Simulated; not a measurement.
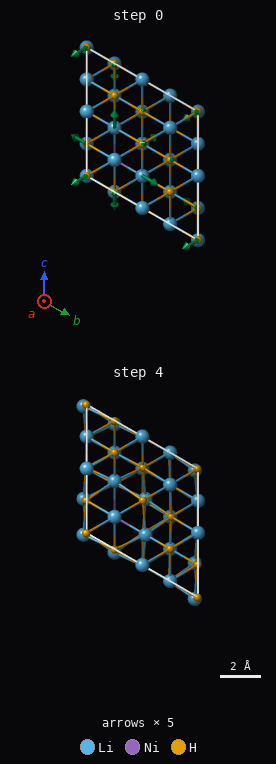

The structure of a defect cell of composition Li$_{16}$NiH$_{15}$ before (top) and after (bottom) a relaxation, at one scale. The green arrows give the displacements, magnified 5 times.

Style: ball-and-stick. Shown: the cell of the calculation (origin shifted), along the a axis.

Case: Ni on a H site (b), charge +0, atoms relaxed at the host's cell.

Theory: DFT PBE, scalar-relativistic, plane waves, PAW. Set-up: plane-wave cutoff 420 eV; k-point mesh 2 × 2 × 2; occupations gaussian; smearing width 0.01 eV; mesh shifted by (0.5, 0.5, 0.5); collinear spin; atoms relaxed in a fixed cell; force threshold 0.025 eV/Å; at most 45 steps.

### Summarise the run.

After 3 accepted moves (4 points after the start) the energy has fallen by 1.257 eV per cell of the calculation. Largest force component: 1.8 eV/Å at the start, 0.017 eV/Å at the end. 1 step only repeated the SCF at the same geometry. The largest moves, 0.23 Å, are those of Li atoms. By element the largest moves are Li 0.23 Å, H 0.06 Å. Ni stays in place. The cell doesn't change. Near-neighbour distances that change, for instance: H–Li 2.004 → 1.774 Å, Li–Ni 2.004 → 2.233 Å, H–Li 2.004 → 2.053 Å, H–Li 2.004 → 1.963 Å. Among the angles between lasting bonds that change: Li–H–Li 180.0° → 176.7°, Li–H–Li 90.0° → 92.4°, H–Li–H 180.0° → 177.6°. The run took 13 s on 4 threads of Arm Neoverse V2, on a shared host, peak memory 0.72 GiB.

Limits of the set-up: the k-point mesh is coarse for a cell with partly filled bands; the periodic images lie only 6.9 Å apart, so the values are limited by the cell's size.
